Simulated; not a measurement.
**Mending a single-point calculation on WSe$_{2}$**

System: WSe$_{2}$ (P3m1, 3 atoms in the cell).
Method of run 1: DFT, r2SCAN, plane waves, PAW.

The structure derives from a Materials Project entry. Text and figures count atoms from 1; the logs count them from 0 in places.

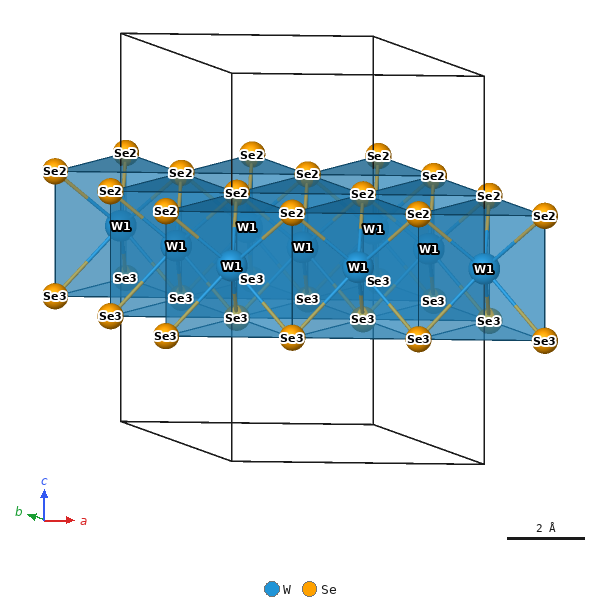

Fig. 1: The structure as given in the input (polyhedral view of the 2 × 2 repeat of the cell, with the vacuum cut short, seen slightly off an axis; polyhedra are completed across the faces of the cell; atoms are numbered from 1 in the order of the input).

### Input file, run 1
```yaml
crystal:
  lattice:
    - [3.314363606, 0.0, 0.0]
    - [-1.657181803, 2.8703230802, 0.0]
    - [0.0, 0.0, 16.6586759938]
  atoms:
    - { symbol: W, position: [0.0, 0.0, 0.0037517988] }
    - { symbol: Se, position: [0.3333333333, 0.6666666667, 0.0997031696] }
    - { symbol: Se, position: [0.3333333333, 0.6666666667, 0.9002968304] }
basis:
  ecutwfc: "400 K"
kpoints:
  mp_grid: { grid: [12, 12, 2] }
hamiltonian:
  xc: r2scan
scf:
  occupations: { method: gaussian, width: 0.05 }
  max_iter: 50
output:
  forces: true
  eigenvalues: true
  stress: true
```

Launched with:
```bash
dft run input.yaml --threads 1 --pin off --max-ram 2560MiB --backend cpu --events-out ev --progress --plain --runs-dir out
```

Hardware: 1 thread of Intel Xeon @ 2.50GHz (Skylake/Cascade Lake), 189 GiB of memory available, shared host.

### Output (run 1)
```
Error: inconsistent input (basis.ecutwfc, kpoints): the smallest per-k basis holds n_pw = 0 plane waves (k-point 1, counted from 0 among those solved) but the deck needs at least 24 band(s) per channel, and no run solves more bands than the smallest per-k basis has plane waves; raise basis.ecutwfc until the smallest per-k basis, which caps the automatic band count, holds at least 24 plane waves
```

What went wrong, and how is the input to be mended?

Answer. This input holds a deliberate fault: a cutoff in the wrong unit (`basis.ecutwfc`). The program refused the input: “inconsistent input (basis.ecutwfc, kpoints): the smallest per-k basis holds n_pw = 0 plane waves (k-point 1, counted from 0 among those solved) but the deck needs at least 24 band(s) per channel, and no run solves more bands than the smallest per-k basis has plane waves …”

A run of the same system that converges differs from this input as follows (lines with − go, lines with + come):
```diff
-  ecutwfc: "400 K"
+  ecutwfc: 500
-  max_iter: 50
```

### Output, shortened to warnings, some set-up lines, iterations and results (run 2)
```
Basis set: ecut = 500 eV, 3961 PW (Γ), exchange–correlation on 100×100×500 points (64 copies of the dense FFT grid, shifted against one another)
Symmetry: 6 space group operations
k-points: 38 of 288 (time reversal used)
Initial density: superposition of atomic densities (neutral atoms: chi_scale 0, normalization atom), corrected by the library's trained network
[...]
SCF iter   1: F=—  HF=-21355.220617 eV  |F-HF|=—  |Δ(HF+E_count)|=         —  Δρ=3.54e-3  dr2=1.11e-2  dr2_τ=4.46e-2  ethr=1.77e-3  ⟨swp⟩=8.5  Hψ=5099  notcnv=0
SCF iter   2: F=—  HF=-21355.282245 eV  |F-HF|=—  |Δ(HF+E_count)|=   6.16e-2  Δρ=2.48e-3  dr2=1.43e-2  dr2_τ=1.12e-3  ethr=2.41e-5  ⟨swp⟩=3.0  Hψ=2700  notcnv=0  defer=38
SCF iter   3: F=—  HF=-21355.285161 eV  |F-HF|=—  |Δ(HF+E_count)|=   2.92e-3  Δρ=2.14e-3  dr2=1.80e-2  dr2_τ=7.05e-4  ethr=2.41e-5  ⟨swp⟩=2.0  Hψ=1446  notcnv=0  defer=38
SCF iter   4: F=—  HF=-21355.284967 eV  |F-HF|=—  |Δ(HF+E_count)|=   1.95e-4  Δρ=7.10e-4  dr2=1.63e-3  dr2_τ=5.34e-5  ethr=2.41e-5  ⟨swp⟩=2.0  Hψ=1445  notcnv=0  defer=38
SCF iter   5: F=—  HF=-21355.285284 eV  |F-HF|=—  |Δ(HF+E_count)|=   3.17e-4  Δρ=4.61e-4  dr2=9.55e-4  dr2_τ=2.50e-5  ethr=3.54e-6  ⟨swp⟩=2.2  Hψ=1375  notcnv=0
SCF iter   6: F=—  HF=-21355.285367 eV  |F-HF|=—  |Δ(HF+E_count)|=   8.31e-5  Δρ=2.09e-4  dr2=1.08e-4  dr2_τ=1.71e-6  ethr=2.08e-6  ⟨swp⟩=2.0  Hψ=1139  notcnv=0
SCF iter   7: F=—  HF=-21355.285424 eV  |F-HF|=—  |Δ(HF+E_count)|=   5.69e-5  Δρ=4.84e-5  dr2=4.55e-6  dr2_τ=9.72e-8  ethr=2.34e-7  ⟨swp⟩=2.0  Hψ=1341  notcnv=0
SCF iter   8: F=—  HF=-21355.285420 eV  |F-HF|=—  |Δ(HF+E_count)|=   3.68e-6  Δρ=8.07e-6  dr2=1.11e-7  dr2_τ=1.65e-8  ethr=9.89e-9  ⟨swp⟩=2.1  Hψ=1485  notcnv=0
SCF iter   9: F=-21355.285422 eV  HF=-21355.285422 eV  |F-HF|=1.98e-8  |Δ(HF+E_count)|=   1.65e-6  Δρ=2.00e-6  dr2=5.56e-9  dr2_τ=3.58e-10  ethr=2.17e-10  ⟨swp⟩=8.7  Hψ=4800  …
SCF 1 converged in 9 iterations: F = -21355.285422 eV  dr2 = 5.56e-9
SCF converged after 9 iterations
Free energy (F): -21355.285422 eV
Harris-Foulkes:  -21355.285422 eV  (|F-HF|=1.98e-8)
Internal energy: -21355.285422 eV  (E = F + TS)
E sigma→0 (E₀):  -21355.285422 eV
Fermi energy:    2.293315 eV
--- Per-component energies (eV) ---
  E_band       = -1386.874152
  E_kinetic    = 689.896124
  E_local      = -32148.466123  (includes V_loc(G=0)·N_el)
  E_nonlocal   = -1188.285029
  E_hartree    = 15714.366267
  E_xc         = -446.161122
  E_vxc        = -472.345924  (∫ρ·V_xc dr)
  E_paw        = -12443.745542  (= ΣΔE_a)
  E_vpaw       = 279.575700  (= ΣTr[D̂ρ^β])
  E_aug_tail   = -0.000478  (compensation charges beyond the density's cutoff)
  E_vtau       = 24.013657  (kinetic-family band-sum trace: ∫τ·v_τ [+ j·A + Jᵃ·Aᵃ] dr)
  E_ewald      = 8471.227970
  E_core_change = -4.117489  (= ΣΔE_core)
  E_smearing   = -0.000000  (= −TS)
  E_closure    = 0.000000  (closes the sum)
  Σ components = -21355.285422   (vs F -21355.285422, Δ=0.00e0)
--- Forces (eV/Å), atoms counted from 1 ---
  atom   1  W     -0.00000000    -0.00000000    -1.85426439
  atom   2  Se     0.00000000     0.00000000     0.99334882
  atom   3  Se     0.00000000     0.00000000     0.86089556
  max |Σ_I F_I| component: 2.00e-5 eV/Å
--- Stress (GPa, compression-positive) ---
        0.138261       0.000000      -0.000000
        0.000000       0.138261      -0.000000
       -0.000000      -0.000000       0.105254
  P = ⅓ Tr σ = 0.1273 GPa (1.273 kbar)
```

### The two runs side by side

| quantity | run 1 | run 2 |
| --- | --- | --- |
| outcome | refused | converged |
| free energy per atom (eV) | – | −7118.4285 |
| gap on the mesh (eV) | – | 1.65 |
| pressure (GPa) | – | 0.13 |
| volume per atom (Å³) | – | 52.83 |
| largest force (eV/Å) | – | 1.854 |
| SCF iterations | – | 9 |
| irreducible k-points | – | 38 |
| plane waves at Γ | – | 3961 |

Notes on run 2: Spin–orbit coupling is left out, which matters for W.
